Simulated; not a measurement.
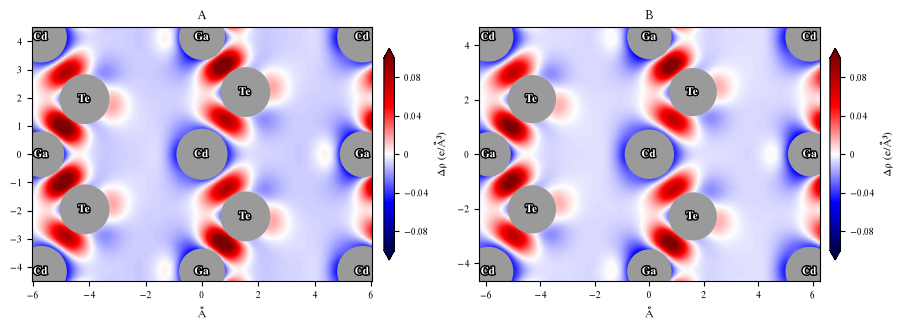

CdGa2Te4: deformation density on the (110) plane of the conventional cell at two volumes, with the same fractional coordinates and one colour scale. Grey discs cover the cores. Panel A has 90 % of the volume of panel B.

Space group I-4; not relaxed (largest force 0.7 eV/Å).

Level of theory: DFT PBE, scalar-relativistic, plane waves, PAW.

> What changes between the database cell and the scaled one?

From B to A, Ga–Te goes from 2.58 to 2.49 Å, and Δρ at its midpoint from +0.11 to +0.12 e/Å³.
- From B to A, Cd–Te goes from 2.79 to 2.69 Å, and Δρ at its midpoint from +0.066 to +0.073 e/Å³.
- The pressure is 4 GPa in B and 12 GPa in A.
- Bader charges in B: Cd +0.47, Ga +0.63 and Te −0.43 e; in A: Cd +0.43, Ga +0.63 and Te −0.42 e.
- The rearranged charge is 0.21 e an atom in B and 0.21 e in A.
- The scaled cell isn't relaxed: forces reach 1.4 eV/Å.

Time and hardware: two timed runs behind this (inputs of 7 atoms) took 2 min of wall time each, on 2 threads of Arm Neoverse N1. The hosts were shared, and the program was a development build.
